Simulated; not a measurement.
**Band-structure calculation, with input and output: CuI (part 1 of 2)**

System: CuI (P6₃mc, 4 atoms in the cell).
Method: DFT, LDA, PAW with the program's default frozen-core files, scalar-relativistic, no spin polarisation.

The structure derives from an entry of the Crystallography Open Database. It belongs to a series of runs on one base structure; here: PAW files in place of LAPW. Figures and captions count atoms from 1; the log counts them from 0 in places.

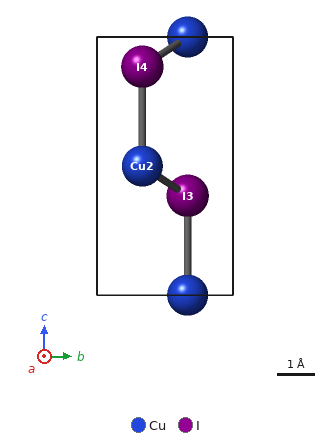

The structure (ball-and-stick view of the cell of the calculation, along the a axis; atoms are numbered from 1 in the order of the input). An atom can appear more than once, as a periodic image.

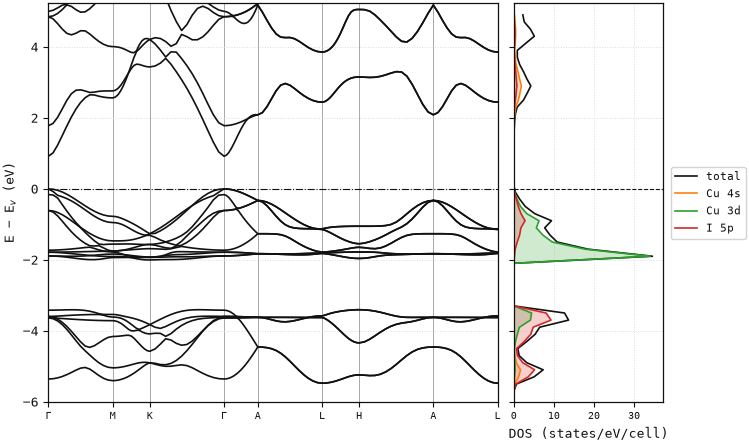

Band structure along Γ–M–K–Γ–A–L–H–A–L and density of states (projected on Löwdin-orthogonalised atomic shells), with energies from the valence-band top. There is a gap of 0.92 eV on this path, direct, at Γ.

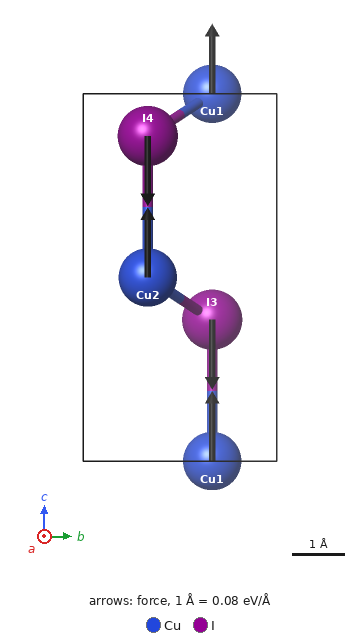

Forces on the atoms as black arrows (ball-and-stick view of the cell of the calculation, along the a axis; atoms are numbered from 1 in the order of the input). The largest act on Cu1, Cu2 (0.11 eV/Å); I3, I4 (0.11 eV/Å). The geometry is not a stationary point of this energy.

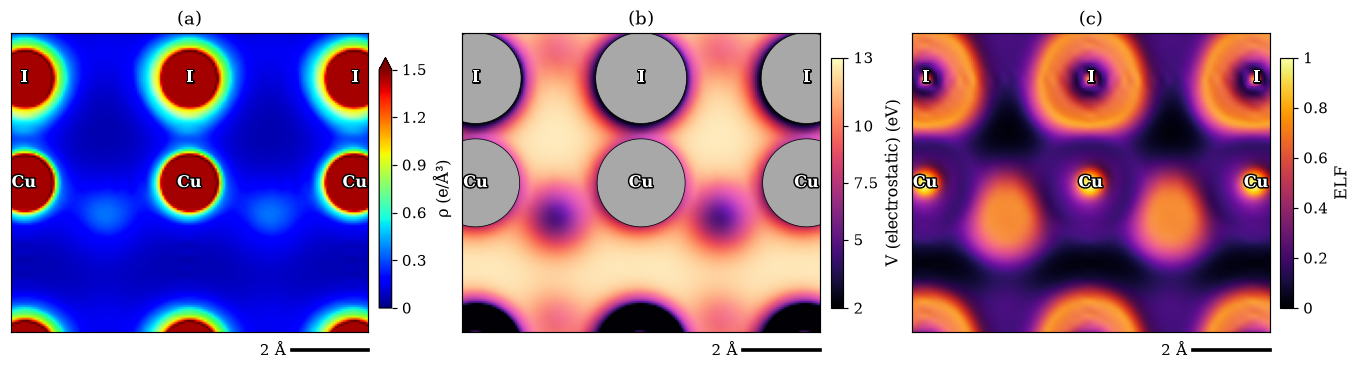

(a) valence charge density (pseudo); (b) electrostatic potential (local pseudopotential plus Hartree) felt by an electron; (c) electron localisation function on the (100) plane of the conventional cell. Grey discs, where drawn, cover atomic cores. Atoms in the plane: Cu and I. Cu–I (2.73 Å): the density is about 0.37 e/Å³ at the midpoint, with its minimum of 0.28 e/Å³ about 1.2 Å from Cu; the ELF is about 0.50 at the midpoint. Away from the nuclei the density in this plane falls to 0.02 e/Å³ at its lowest. The strong features right at Cu lie inside the PAW spheres (semicore, d or f shells) and say nothing about bonding. Outside the cores the potential energy rises away from the atoms and is highest about 2.5 Å from the nearest atoms; outside the discs it spans about 10 eV, and its zero is arbitrary. The fields are those of the smooth PAW valence density.

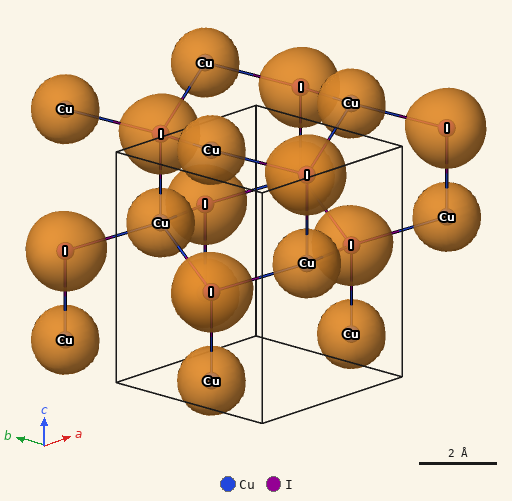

Isosurface of the valence charge density (pseudo) at 0.6 e/Å³ (orange), seen at an oblique angle. Sticks mark near contacts. The outline is the cell set on symmetry axes. At this value the density breaks into separate islands; it holds about 80 % of the electrons treated as valence (semicore included). It is pinched off along the Cu–I (2.62 Å) and Cu–I (2.73 Å) contacts. On the grid the lowest density along these lines, outside the cores, is 0.37 e/Å³ (Cu–I, 2.62 Å) and 0.28 e/Å³ (Cu–I, 2.73 Å).

These pictures come from the run below.

Input file:
```yaml
crystal:
  lattice:
    - [4.3100002207, 0.0, 0.0]
    - [-2.1550001104, 3.7325696814, 0.0]
    - [0.0, 0.0, 7.09]
  atoms:
    - { symbol: Cu, position: [0.3333333333, 0.6666666667, 0.0] }
    - { symbol: Cu, position: [0.6666666667, 0.3333333333, 0.5] }
    - { symbol: I, position: [0.3333333333, 0.6666666667, 0.385] }
    - { symbol: I, position: [0.6666666667, 0.3333333333, 0.885] }
kpoints:
  mp_grid: { grid: [10, 10, 5] }
  band_path:
    path:
      - [0.0, 0.0, 0.0]
      - [0.5, 0.0, 0.0]
      - [0.3333333333, 0.3333333333, 0.0]
      - [0.0, 0.0, 0.0]
      - [0.0, 0.0, 0.5]
      - [0.5, 0.0, 0.5]
      - [0.3333333333, 0.3333333333, 0.5]
      - [0.0, 0.0, 0.5]
      - [0.5, 0.0, 0.5]
    npoints: 14
scf:
  occupations: { method: fermi_dirac, width: 0.05 }
hamiltonian:
  xc: lda
  pseudopotentials: { kind: paw }
output:
  forces: true
  stress: true
  eigenvalues: true
  efg: { contact_densities: true }
  populations: true
  bader: true
  dos: { projected: true, de: 0.2, e_range: [-14, 8] }
  write_density: true
  write_potential: true
  elf: true
  volumetric_format: npy
```

Command:
```bash
dft run input.yaml --threads 1 --pin off --max-ram 4096MiB --backend cpu --events-out ev --progress --plain --runs-dir out
```

The program's output:
```
I: output.efg is read without spin–orbit coupling, which moves field gradients at and beside such atoms by some per cent and up to a factor of two; PAW files take it under magnetization.noncollinear and magnetization.spin_orbit
Engine: dft, aarch64-unknown-linux-gnu
Pseudopotentials: kind: paw
Pseudopotential: Cu, paw, valence charge 19, recommended cutoff 420 eV (normal), Cu.paw
Pseudopotential: I, paw, valence charge 17, recommended cutoff 420 eV (normal), I.paw
Functional definition: SPW92
  exchange = slater_x
  correlation = pw_c
Crystal: 4 atoms, lattice volume = 114.059 Å³
Basis set: ecut = 420 eV, 2237 PW (Γ)
Bands: 44, of which v1, the nominal top of the filled ones, is band 36 counted from 1 (35 counted from 0)
Symmetry: 12 space group operations
Space group: P63mc (ITA 186), of the structure as read, at distance tolerance 4.8e-5 Å
k-points: 42 of 500 (time reversal used)
Non-local potential: Cu, projectors of the file, l = 0: 3, l = 1: 2, l = 2: 3, l = 3: 1
Non-local potential: I, projectors of the file, l = 0: 2, l = 1: 2, l = 2: 2, l = 3: 2
PAW form: soft (Blöchl's): semilocal exchange-correlation on the pseudo side does not see the compensation charge
PAW frozen core: Cu, regenerated for the run's functional, and the local potential with it (the file was generated under x = pbe(κ = 0.804, μ = 0.2195149727645171), c = pbe(β = 0.06672455060314922))
PAW frozen core: I, regenerated for the run's functional, and the local potential with it (the file was generated under x = pbe(κ = 0.804, μ = 0.2195149727645171), c = pbe(β = 0.06672455060314922))
PAW one-centre angular grid: Cu, 590 points (default); XC on 64 Gauss nodes
PAW one-centre angular grid: I, 590 points (default); XC on 64 Gauss nodes
Initial density: superposition of atomic densities (neutral atoms: chi_scale 0, normalization atom), corrected by the library's trained network
Initial wavefunctions: pseudopotential atomic-orbital guess
Functional: x = slater, c = lda
SCF iter   1: F=—  HF=-27823.353796 eV  |F-HF|=—  |Δ(HF+E_count)|=         —  Δρ=1.04e-2  dr2=5.40e-2  ethr=1.77e-3  ⟨swp⟩=8.2  Hψ=8296  notcnv=0  defer=16
preconditioner: auto → Resta (q_TF=auto, 2.527 Å⁻¹)  ε∞=6.7  [insulator: Δε(μ)=0.831 eV  Ē_g=8.744 eV  σ=0.050 eV  W_gap=1.00  n_scr=34 (ndim 8)  ℏωp=20.9 eV  f_vac=0.183  D(μ)=0.00/eV (n_scr^D=0)  ε∞_Penn≈6.7]
SCF iter   2: F=—  HF=-27823.350188 eV  |F-HF|=—  |Δ(HF+E_count)|=   3.61e-3  Δρ=6.21e-3  dr2=3.13e-2  ethr=7.50e-5  ⟨swp⟩=2.1  Hψ=3926  notcnv=0  defer=111
SCF iter   3: F=—  HF=-27823.340314 eV  |F-HF|=—  |Δ(HF+E_count)|=   9.87e-3  Δρ=2.58e-3  dr2=3.75e-3  ethr=4.35e-5  ⟨swp⟩=2.0  Hψ=2542  notcnv=0  defer=111
SCF iter   4: F=—  HF=-27823.339674 eV  |F-HF|=—  |Δ(HF+E_count)|=   6.40e-4  Δρ=3.22e-4  dr2=1.10e-4  ethr=5.21e-6  ⟨swp⟩=2.0  Hψ=2382  notcnv=0  defer=111
SCF iter   5: F=—  HF=-27823.339692 eV  |F-HF|=—  |Δ(HF+E_count)|=   1.87e-5  Δρ=1.19e-4  dr2=2.39e-5  ethr=1.53e-7  ⟨swp⟩=2.5  Hψ=2837  notcnv=0  defer=111
SCF iter   6: F=—  HF=-27823.339715 eV  |F-HF|=—  |Δ(HF+E_count)|=   2.28e-5  Δρ=4.97e-5  dr2=2.78e-6  ethr=3.32e-8  ⟨swp⟩=2.1  Hψ=1882  notcnv=0  defer=111
SCF iter   7: F=—  HF=-27823.339716 eV  |F-HF|=—  |Δ(HF+E_count)|=   9.71e-7  Δρ=2.32e-5  dr2=5.41e-7  ethr=3.86e-9  ⟨swp⟩=3.0  Hψ=3266  notcnv=0  defer=111
SCF iter   8: F=-27823.339716 eV  HF=-27823.339716 eV  |F-HF|=2.05e-8  |Δ(HF+E_count)|=   2.64e-8  Δρ=3.60e-6  dr2=2.30e-8  ethr=1.39e-10  ⟨swp⟩=13.0  Hψ=14020  notcnv=0
SCF 1 converged in 8 iterations: F = -27823.339716 eV  dr2 = 2.30e-8
  greatest PAW one-centre occupation: 1.000 electrons in one spin orbital (limit 2), on the Cu atom at site 1 (counted from 0), in its partial waves of l = 0
NSCF: frozen V_eff on 113 k-points
SCF converged after 8 iterations
Free energy (F): -27823.339716 eV
Harris-Foulkes:  -27823.339716 eV  (|F-HF|=2.05e-8)
Internal energy: -27823.339715 eV  (E = F + TS)
E sigma→0 (E₀):  -27823.339715 eV
Entropy (-TS):   -0.000001 eV (-0.000 meV/atom)
Fermi energy:    7.960642 eV
--- Per-component energies (eV) ---
  E_band       = -1771.759042
  E_kinetic    = 980.906049
  E_local      = -15402.858183  (includes V_loc(G=0)·N_el)
  E_nonlocal   = 645.239631
  E_hartree    = 7138.562189
  E_xc         = -427.507852
  E_vxc        = -481.608595  (∫ρ·V_xc dr)
  E_paw        = -12532.019731  (= ΣΔE_a)
  E_vpaw       = -1790.578394  (= ΣTr[D̂ρ^β])
  E_aug_tail   = 0.000518  (compensation charges beyond the density's cutoff)
  E_ewald      = -8228.124085
  E_core_change = 2.461750  (= ΣΔE_core)
  E_smearing   = -0.000001  (= −TS)
  E_closure    = 0.000000  (closes the sum)
  Σ components = -27823.339716   (vs F -27823.339716, Δ=0.00e0)
--- Forces (eV/Å), atoms counted from 1 ---
  atom   1  Cu     0.00000000     0.00000000     0.10830798
  atom   2  Cu    -0.00000000    -0.00000000     0.10830798
  atom   3  I      0.00000000     0.00000000    -0.10829148
  atom   4  I      0.00000000    -0.00000000    -0.10829148
  max |Σ_I F_I| component: 3.30e-5 eV/Å
--- Stress (GPa, compression-positive) ---
       -4.821922      -0.000000       0.000000
       -0.000000      -4.821922       0.000000
        0.000000       0.000000      -5.276818
  P = ⅓ Tr σ = -4.9736 GPa (-49.736 kbar)
--- PAW observables at the nuclei: V_zz in 10²¹ V/m², potentials from the cell's mean, atoms counted from 1 ---
  atom   1  Cu V_zz =    +0.750341   η = 0.0000   by run symmetry: allowed
            electrostatic potential = -3754.600089 V   contact ρ = 146762.078944 e/Å³
  atom   2  Cu V_zz =    +0.750341   η = 0.0000   by run symmetry: allowed
            electrostatic potential = -3754.600089 V   contact ρ = 146762.078944 e/Å³
  atom   3  I  V_zz =    -2.930232   η = 0.0000   by run symmetry: allowed
            electrostatic potential = -8887.196746 V   contact ρ = 1597649.180389 e/Å³
  atom   4  I  V_zz =    -2.930232   η = 0.0000   by run symmetry: allowed
            electrostatic potential = -8887.196746 V   contact ρ = 1597649.180389 e/Å³
--- Band table (eV; the first three rows and the last of 42) ---
  k-point 0: bands = ["-103.1766", "-103.1766", "-61.0367", "-61.0367", "-61.0367", "-61.0367", "-61.0186", "-61.0186", "-38.1091", "-38.1091", "-38.1091", "-38.1091", "-38.0985", "-38.0984", "-38.0983", "-38.0983", "-38.0980", "-38.0980", "-6.4936", "-5.9932", "2.1007", "3.8227", "3.8227", "3.8646", "3.8646", "4.0405", "5.5688", "5.5688", "5.6738", "5.6738", "5.7306", "6.8492", "6.8492", "7.2960", "7.4579", "7.4579", "8.3791", "9.2392", "12.3093", "12.3093", "12.4603", "13.3912", "13.3912", "14.9654"]
  k-point 1: bands = ["-103.1766", "-103.1765", "-61.0367", "-61.0367", "-61.0367", "-61.0367", "-61.0186", "-61.0186", "-38.1091", "-38.1091", "-38.1091", "-38.1091", "-38.0985", "-38.0984", "-38.0983", "-38.0983", "-38.0980", "-38.0980", "-6.4504", "-6.0463", "2.2660", "3.8251", "3.8251", "3.8295", "3.8590", "3.8590", "5.5817", "5.5817", "5.6672", "5.6672", "5.8098", "6.8775", "6.9001", "6.9001", "7.3923", "7.3923", "8.9476", "9.3077", "12.2082", "12.3620", "12.3620", "13.2123", "13.2123", "14.3529"]
```

The run behind this (4 atoms in its input) took 80 s of wall time on one thread of Arm Neoverse V2, with a peak memory of 0.58 GiB. The host was shared with other jobs. The program was a development build.
